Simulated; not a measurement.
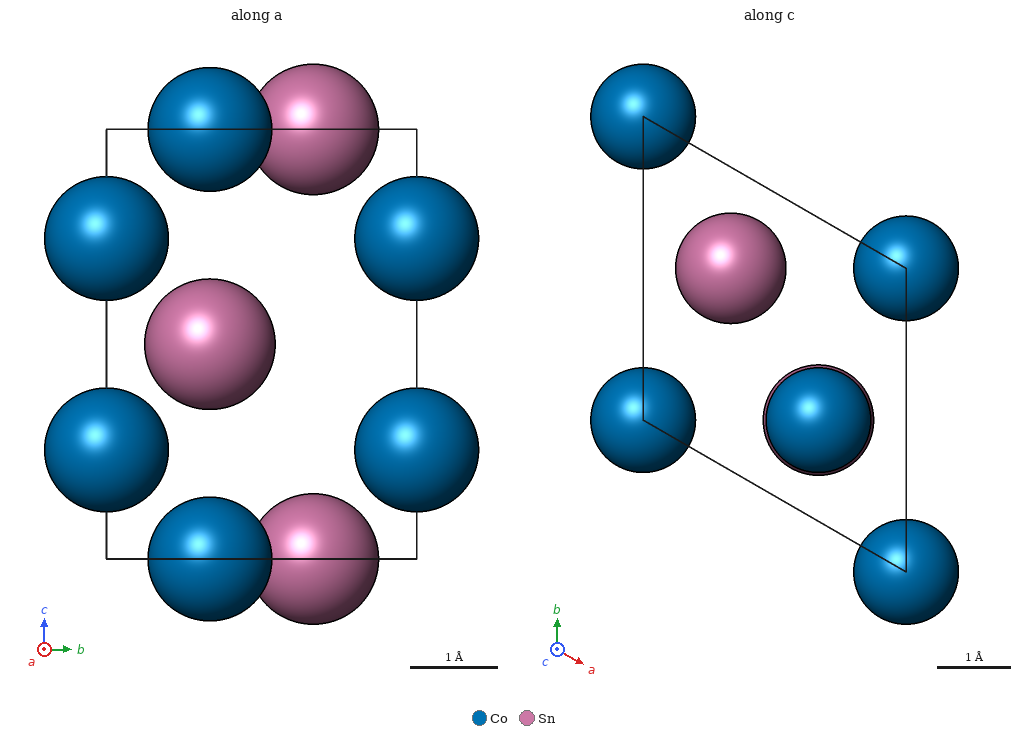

The image is a spheres-only drawing of a crystal, viewed along the a axis and along the c axis. The wireframe shows the conventional unit cell.

Co3Sn2, space group P-6m2 (No. 187), a = 4.16 Å, b = 4.16 Å, c = 4.99 Å, α = 90.00°, β = 90.00°, γ = 120.00°.

Computational set-up: DFT PBEsol, scalar-relativistic, plane waves, PAW, a cutoff energy of 420 eV, the zone sampled with 12×12×8 points, Gaussian smearing of 0.1 eV, collinear spins. The state is ferromagnetic, in a cell of 5 atoms.

Question: Is the electronic structure metallic or gapped?

Answer: No gap: in this calculation bands cross the Fermi level.

Question: What is the computed pressure?

Answer: The computed pressure is 0.0 GPa, close to zero.

It goes back to a structure listed in the Materials Project. Earlier steps of the study may have refined or changed the cell and positions. It was run through an electronic-structure code as a DFT input.

A run of the calculation behind this (5 atoms in its input, 3 SCF iterations) needed 4.6 min of wall time on one thread of AMD EPYC 7R13 (Zen 3), with a peak memory of 1.1 GiB. The host was shared with other jobs. The program was a development build.
